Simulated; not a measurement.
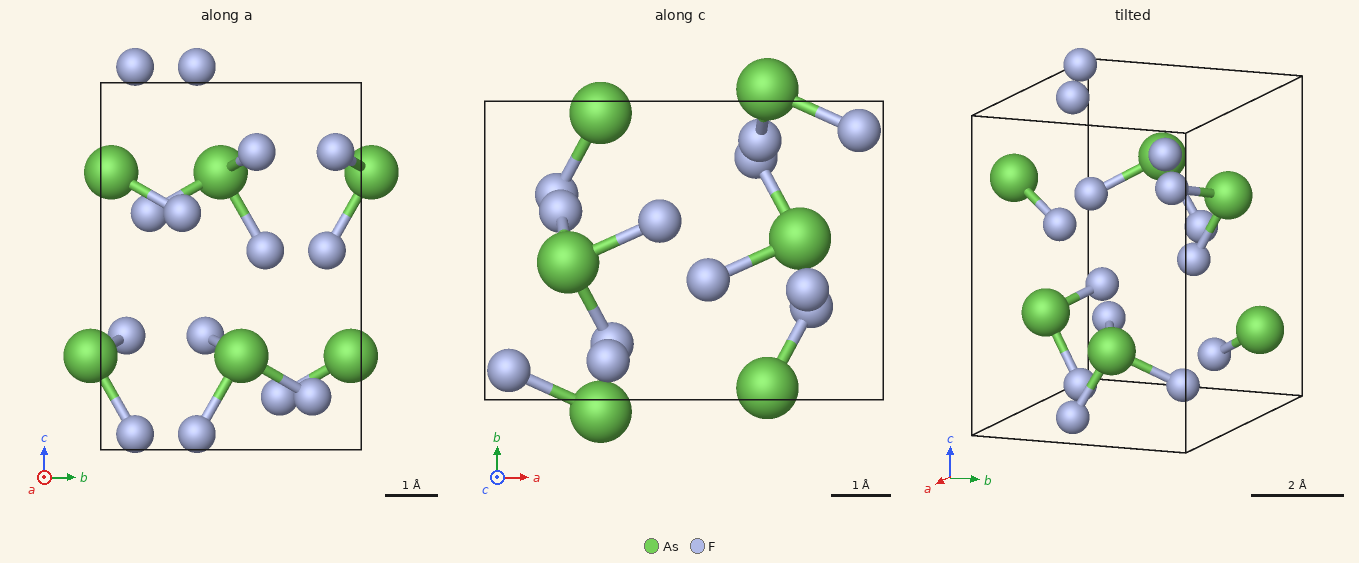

We look at a ball-and-stick model of the crystal along the a axis, along the c axis and slightly off an axis. The parallelepiped is the conventional unit cell.

Size of the cell: a = 6.76 Å, b = 5.07 Å, c = 7.15 Å, α = 90.00°, β = 90.00°, γ = 90.00°.

Counted as bonded: As–F up to 2.04 Å (cut-off distances).

**Read off the composition.**

AsF₃. The cell holds 4 As, 12 F, counting shared atoms by their share.

**Which space group does it belong to?**

Pna2_1 (No. 33), with As on 4a, F on 4a, F on 4a and F on 4a.

**To which atoms is each F bonded?**

Each F has one As at about 1.8 Å.

**How many neighbours does As have, and of what kind?**

Three F in a trigonal pyramidal arrangement at about 1.8 Å.

**How far does the bonding extend?**

The bonds build separate AsF3 groups.

Starting structure: a structure listed in the Materials Project. Earlier steps of the study may have refined or changed the cell and positions. It was run through an electronic-structure code as a DFT input.

At this level of theory the cell isn't at rest (compressed, at 4 GPa), so its distances can differ from those at equilibrium, the more so the softer the solid.

Run time: the run behind this (16 atoms in its input) took 40 s of wall time on 4 threads of Arm Neoverse N1, with a peak memory of 0.97 GiB. Command: `dft run input.yaml --threads 4 --pin off --max-ram 8192MiB --backend cpu --events-out ev --progress --plain --runs-dir out`. The host was shared, so the time is rough. The program was a development build.
